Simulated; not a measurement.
**HfO2: 5 runs along one coordinate**

System: HfO2 (I4/mmm, 3 atoms in the cell).
Method: DFT r2SCAN, scalar-relativistic, plane waves, PAW, no spin polarisation.

The 5 runs differ only in the geometry, by a strain of the cell at fixed fractional positions. Against run 3, the strain is εxx = η and εyy = η. The structure derives from an entry of the Crystallography Open Database.

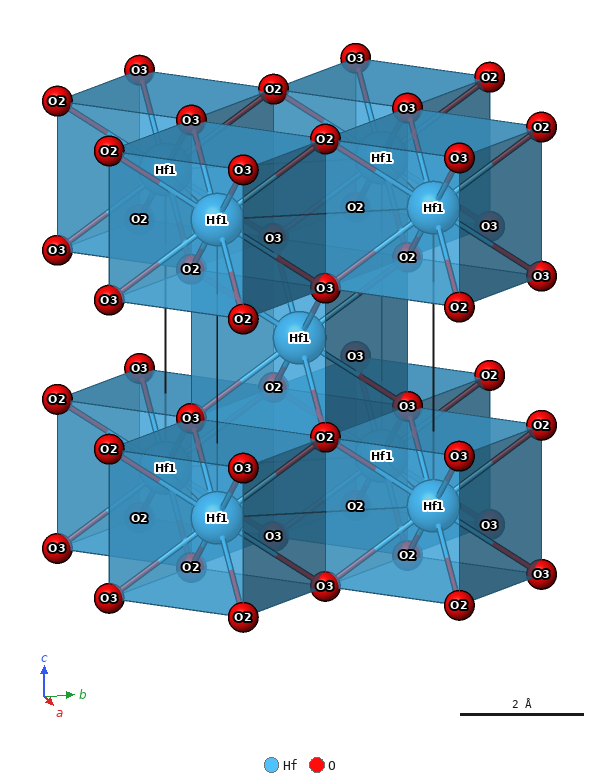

Figure 1. The structure of run 3 (polyhedral view of the cell 2 times as large as that of the calculation, set on its symmetry axes, seen slightly off an axis; polyhedra are completed across the faces of the cell; atoms are numbered from 1 in the order of the input).

## Input of run 3
```yaml
crystal:
  lattice:
    - [0.0, 2.5575, 2.4935625]
    - [2.5575, 0.0, 2.4935625]
    - [2.5575, 2.5575, 0.0]
  atoms:
    - { symbol: Hf, position: [0.0, 0.0, 0.0] }
    - { symbol: O, position: [0.25, 0.25, 0.25] }
    - { symbol: O, position: [0.75, 0.75, 0.75] }
basis:
  ecutwfc: 500
kpoints:
  mp_grid: { grid: [8, 8, 8] }
hamiltonian:
  xc: r2scan
scf:
  occupations: { method: gaussian, width: 0.05 }
output:
  forces: true
  stress: true
  eigenvalues: true
```

Command:
```bash
dft run input.yaml --threads 1 --pin off --max-ram 2560MiB --backend cpu --events-out ev --progress --plain --runs-dir out
```

Lattice vectors (Å) and fractional positions of run 3:
```
   0.000000    2.557500    2.493562
   2.557500    0.000000    2.493562
   2.557500    2.557500    0.000000
Hf  0.000000  0.000000  0.000000
O   0.250000  0.250000  0.250000
O   0.750000  0.750000  0.750000
```

Run 4 differs from it as follows:
```diff
-    - [0.0, 2.5575, 2.4935625]
-    - [2.5575, 0.0, 2.4935625]
-    - [2.5575, 2.5575, 0.0]
+    - [0.0, 2.6214375, 2.4935625]
+    - [2.6214375, 0.0, 2.4935625]
+    - [2.6214375, 2.6214375, 0.0]
```

## Results, with one run withheld

```csv
run,strain parameter η (%),"free energy per atom, from the lowest run given (meV)",pressure (GPa),gap on the mesh (eV)
1,−5.0000,87.29,31.20,4.32
2,−2.5000,9.43,12.61,4.42
3,0.0000,0.00,−2.11,4.07
4,2.5000,?,?,?
5,5.0000,145.04,−22.65,3.25
```

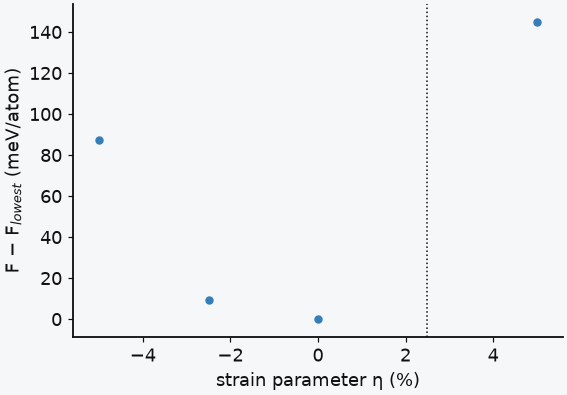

Figure 2. Free energy per atom of the runs given; the dotted line marks run 4.

What should run 4 give?

A quadratic polynomial in the coordinate, fitted to the 4 runs given, misses them by at most 3.01 meV per atom. With x = η + 0.6250, it reads F = −4.1166 + 0.023191 x + 4.7219 x² (meV per atom). At run 4 it gives 42.07 meV per atom, and the run itself gives 48.28. The fit has its minimum at η = −0.6275 %. The gap on the mesh lies between 3.25 eV (run 5) and 4.42 eV (run 2); run 4 has 3.65 eV. These are gaps of this functional on this mesh, which can miss the band edges; they aren't the measured gap.

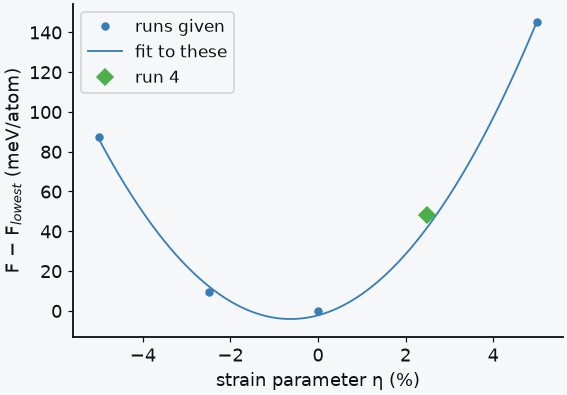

Figure 3. The fit and the withheld run.

## Output, shortened to warnings, some set-up lines, iterations and results (run 4)
```
Basis set: ecut = 500 eV, 885 PW (Γ), exchange–correlation on 108×108×120 points (64 copies of the dense FFT grid, shifted against one another)
Symmetry: 16 space group operations
k-points: 59 of 512
Initial density: superposition of atomic densities (neutral atoms: chi_scale 0, normalization atom), corrected by the library's trained network
[...]
SCF iter   1: F=—  HF=-16875.970452 eV  |F-HF|=—  |Δ(HF+E_count)|=         —  Δρ=1.20e-2  dr2=4.83e-2  dr2_τ=2.15e-1  ethr=1.77e-3  ⟨swp⟩=4.6  Hψ=4984  notcnv=0
SCF iter   2: F=—  HF=-16876.022567 eV  |F-HF|=—  |Δ(HF+E_count)|=   5.21e-2  Δρ=6.93e-3  dr2=5.83e-3  dr2_τ=3.30e-3  ethr=1.27e-4  ⟨swp⟩=2.1  Hψ=3190  notcnv=0
SCF iter   3: F=—  HF=-16876.022529 eV  |F-HF|=—  |Δ(HF+E_count)|=   3.77e-5  Δρ=2.45e-3  dr2=1.23e-3  dr2_τ=1.60e-4  ethr=1.53e-5  ⟨swp⟩=2.0  Hψ=2408  notcnv=0
SCF iter   4: F=—  HF=-16876.022936 eV  |F-HF|=—  |Δ(HF+E_count)|=   4.07e-4  Δρ=1.47e-3  dr2=3.99e-4  dr2_τ=9.96e-5  ethr=3.24e-6  ⟨swp⟩=2.0  Hψ=2419  notcnv=0
SCF iter   5: F=—  HF=-16876.022816 eV  |F-HF|=—  |Δ(HF+E_count)|=   1.20e-4  Δρ=2.61e-4  dr2=1.76e-5  dr2_τ=1.92e-6  ethr=1.05e-6  ⟨swp⟩=2.0  Hψ=2462  notcnv=0
SCF iter   6: F=—  HF=-16876.022814 eV  |F-HF|=—  |Δ(HF+E_count)|=   2.00e-6  Δρ=6.48e-5  dr2=1.19e-6  dr2_τ=9.81e-8  ethr=4.63e-8  ⟨swp⟩=2.0  Hψ=2192  notcnv=0
SCF iter   7: F=-16876.022814 eV  HF=-16876.022814 eV  |F-HF|=4.83e-9  |Δ(HF+E_count)|=   6.34e-8  Δρ=7.73e-6  dr2=5.71e-9  dr2_τ=3.80e-9  ethr=2.63e-10  ⟨swp⟩=3.8  Hψ=6020  …
SCF 1 converged in 7 iterations: F = -16876.022814 eV  dr2 = 5.71e-9
SCF converged after 7 iterations
Free energy (F): -16876.022814 eV
Harris-Foulkes:  -16876.022814 eV  (|F-HF|=4.83e-9)
Internal energy: -16876.022814 eV  (E = F + TS)
E sigma→0 (E₀):  -16876.022814 eV
Fermi energy:    16.895575 eV
--- Per-component energies (eV) ---
  E_band       = -16.091458
  E_kinetic    = 769.554414
  E_local      = -5879.692539  (includes V_loc(G=0)·N_el)
  E_nonlocal   = -1153.410406
  E_hartree    = 2684.933550
  E_xc         = -429.617548
  E_vxc        = -503.330991  (∫ρ·V_xc dr)
  E_paw        = -7269.724129  (= ΣΔE_a)
  E_vpaw       = 1353.355291  (= ΣTr[D̂ρ^β])
  E_aug_tail   = 0.002017  (compensation charges beyond the density's cutoff)
  E_vtau       = 27.560330  (kinetic-family band-sum trace: ∫τ·v_τ [+ j·A + Jᵃ·Aᵃ] dr)
  E_ewald      = -5598.325812
  E_core_change = 0.257640  (= ΣΔE_core)
  E_smearing   = -0.000000  (= −TS)
  E_closure    = -0.000000  (closes the sum)
  Σ components = -16876.022814   (vs F -16876.022814, Δ=0.00e0)
--- Forces (eV/Å), atoms counted from 1 ---
  atom   1  Hf     0.00000000     0.00000000     0.00000000
  atom   2  O      0.00000000     0.00000000     0.00000000
  atom   3  O     -0.00000000     0.00000000     0.00000000
  max |Σ_I F_I| component: 1.73e-18 eV/Å
--- Stress (GPa, compression-positive) ---
      -21.261549       0.000000       0.000000
        0.000000     -21.261549       0.000000
        0.000000       0.000000       1.505424
  P = ⅓ Tr σ = -13.6726 GPa (-136.726 kbar)
```

Notes: Spin–orbit coupling is left out, which matters for Hf.

Run times: 5 timed runs behind this (r2SCAN single point; inputs of 3 atoms) took 3.5 to 8.7 s of wall time each (median 6.5 s), on one thread of Arm Neoverse V1. The hosts were shared, so the times are rough. The program was a development build.
